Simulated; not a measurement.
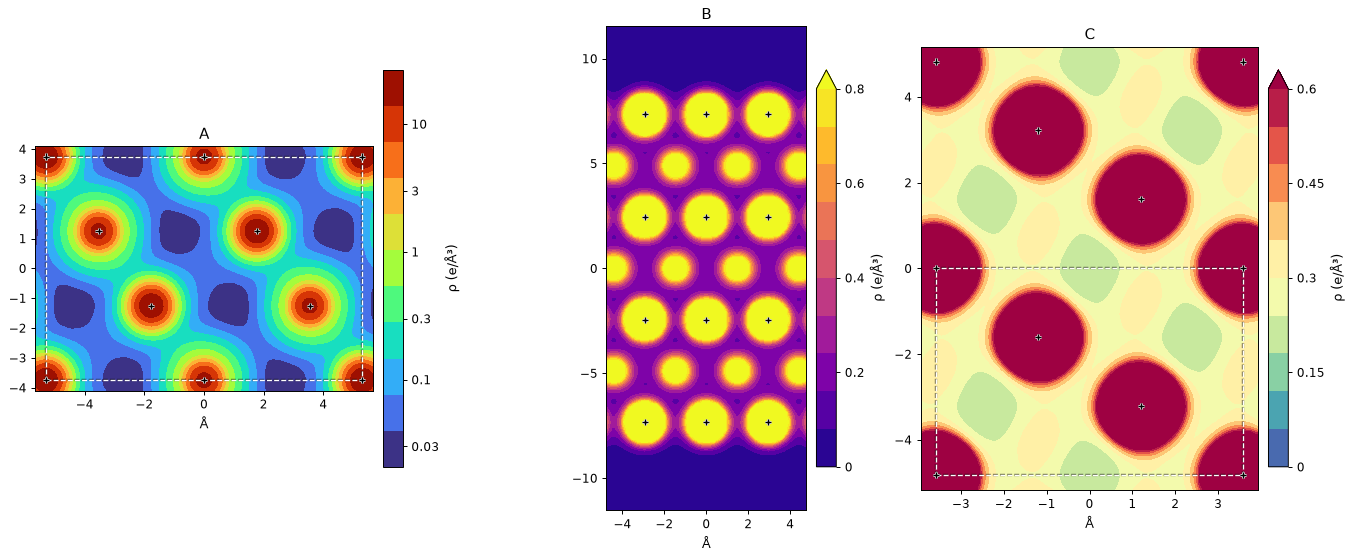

The valence pseudo-density of 3 systems, each on a plane through atoms (crosses mark nuclei in the plane).

Level of theory: DFT PBE, scalar-relativistic, plane waves, PAW.

System 1: CdTe, the (110) plane of the calculation cell. Space group Fm-3m; a generated structure, not necessarily the stable one.

System 2: Au (slab), the (100) plane of the calculation cell, a cut from vacuum to vacuum. Computed without spin polarisation.

```yaml
crystal:
  lattice:
    - [2.86542, 0.00000, 0.00000]
    - [-1.43271, 2.57038, 0.00000]
    - [0.00000, 0.00000, 29.67640]
  atoms:
    - { symbol: Au, position: [0.33605, 0.67210, 0.25273] }
    - { symbol: Au, position: [0.66395, 0.32790, 0.33515] }
    - { symbol: Au, position: [0.33605, 0.67210, 0.41758] }
    - { symbol: Au, position: [0.66395, 0.32790, 0.50000] }
    - { symbol: Au, position: [0.33605, 0.67210, 0.58242] }
    - { symbol: Au, position: [0.66395, 0.32790, 0.66485] }
    - { symbol: Au, position: [0.33605, 0.67210, 0.74727] }
```

System 3: Mo, the (110) plane of the conventional cell. Space group R-3m; a generated structure, not necessarily the stable one; computed without spin polarisation.

Question: Which map belongs to which system?

Answer: Panel A is system 1, CdTe: the plane holds Cd and Te. Cd–Te (3.06 Å): the density is about 0.23 e/Å³ at the midpoint. Panel B is system 2, Au: the plane holds Au. Au–Au (2.94 Å): the density is about 0.25 e/Å³ at the midpoint. Panel C is system 3, Mo: the plane holds Mo. Mo–Mo (2.88 Å): ρ is about 0.3 e/Å³ halfway.

Wall time of the runs: PBE cell relaxation (2 runs, 3 to 6 atoms), 3.4 to 3.6 min each; PBE single point (7 atoms), 6.7 min. They ran on one thread of Intel Xeon at 2.5 GHz (Skylake/Cascade Lake). Launch command: `dft run input.yaml --threads 1 --pin off --max-ram 2560MiB --backend cpu --events-out ev --progress --plain --runs-dir out`. Each time covers all that its run computed. The hosts were shared, and the program was a development build.
